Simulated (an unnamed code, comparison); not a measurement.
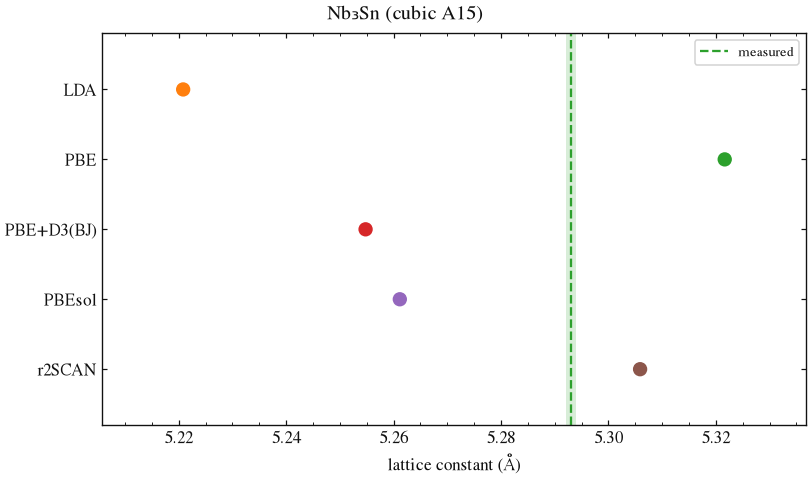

How it was computed, with the unnamed code: density functional and related methods for the ideal system with static nuclei, beside a published experiment.

- measurement temperature: 300 K

**Figure.** Lattice constant a (Pm-3n, standard setting) by several levels of theory beside the measured value for Nb₃Sn (cubic A15), space group Pm-3n (No. 223).

The measurement: X-ray powder diffraction, Rietveld refinement; polycrystal made by hot isostatic pressing, slightly Sn-rich.

Settings: LDA: 420 eV, k mesh 8×8×8, own relaxed cell; PBE: 420 eV, k mesh 8×8×8, own relaxed cell; PBE+D3(BJ): 420 eV, k mesh 8×8×8, own relaxed cell; PBEsol: 420 eV, k mesh 8×8×8, own relaxed cell; r2SCAN: 500 eV, k mesh 8×8×8, own relaxed cell.

The measured value is 5.293 ± 0.001 Å. Nearest: r2SCAN. From nearest to farthest: r2SCAN 5.306 (+0.2 %); PBE 5.322 (+0.5 %); PBEsol 5.261 (−0.6 %); PBE+D3(BJ) 5.255 (−0.7 %); LDA 5.221 (−1.4 %) (values in Å). The measurement lies within the span of the levels: LDA falls short and PBE overshoots, the usual pattern of over- and underbinding.

Keep in mind: about the measurement: slightly Sn-rich polycrystal (Nb0.746Sn0.254); room-temperature value, includes thermal expansion; about the measurement and the calculation: same quantity of the same cubic phase; measured at room temperature on a slightly Sn-rich sample, computed for static nuclei; runs made as convergence tests (coarser mesh, lower cutoff, thinner slab) are left out here.

Notes kept with the whole set of runs made for this paper; some concern runs or levels that aren't shown here:
- Warning in the output of PBE, cutoff lowered to 240 eV probe on 4×4×4, PBE, cutoff lowered to 240 eV relax on 8×8×8, PBE, cutoff lowered to 240 eV tightm on 8×8×8, PBE, cutoff lowered to 240 eV elastic on 8×8×8: Warning: basis.ecutwfc = 240 eV is below the records' recommended 420 eV, and the density's cutoff is lower with it unless basis.ecutrho_ratio is high enough to keep the records' density cutoff: compare with a run at a higher cutoff
- Levels with a program named in square brackets are cheap methods (force fields, semi-empirical and tight-binding models, small bases), run as shipped; force fields were fitted by their makers to measured properties of such substances, so their agreement is no prediction.
- The PBE, cutoff lowered to 240 eV energy-volume fit is poor and is not used.
- The levels marked 'coarse k mesh' or 'cutoff lowered' are unconverged on purpose, to show what the saving costs.
- The runs used are flagged as follows: the cutoff lies below the one recommended for the datasets (PBE, cutoff lowered to 240 eV probe on 4×4×4, PBE, cutoff lowered to 240 eV relax on 8×8×8, PBE, cutoff lowered to 240 eV tightm on 8×8×8, PBE, cutoff lowered to 240 eV elastic on 8×8×8).
- The levels differ in their occupations: smearing of 0.15 eV for PBE, coarse k mesh, PBE, cutoff lowered to 240 eV, PBE, PBEsol, r2SCAN; smearing of 0.1 eV for LDA, PBE+D3(BJ).

Timing: 26 of the runs behind this (unnamed code; inputs of 8 atoms) took 1.2 s to 9.3 min of wall time each (median 26 s), on 1 to 4 threads of various Arm Neoverse and Intel Xeon processors. Of these: PBEsol single point, 1.2 s on 4 threads; r2SCAN single point, 4 s on 4 threads; LDA cell relaxation, 32 s on 2 threads; PBE cell relaxation (5 runs), 17 s to 2.6 min each on 1 to 4 threads; PBEsol elastic-constant run, 3.6 min on 4 threads; r2SCAN elastic-constant run, 9 min on 4 threads. Launch command of the longest: `dft run input.yaml --threads 1 --pin off --max-ram 2560MiB --backend cpu --events-out ev --progress --plain --runs-dir out`. The times give a sense of scale, and aren't a controlled comparison. The hosts were shared, and the unnamed code was a development build.
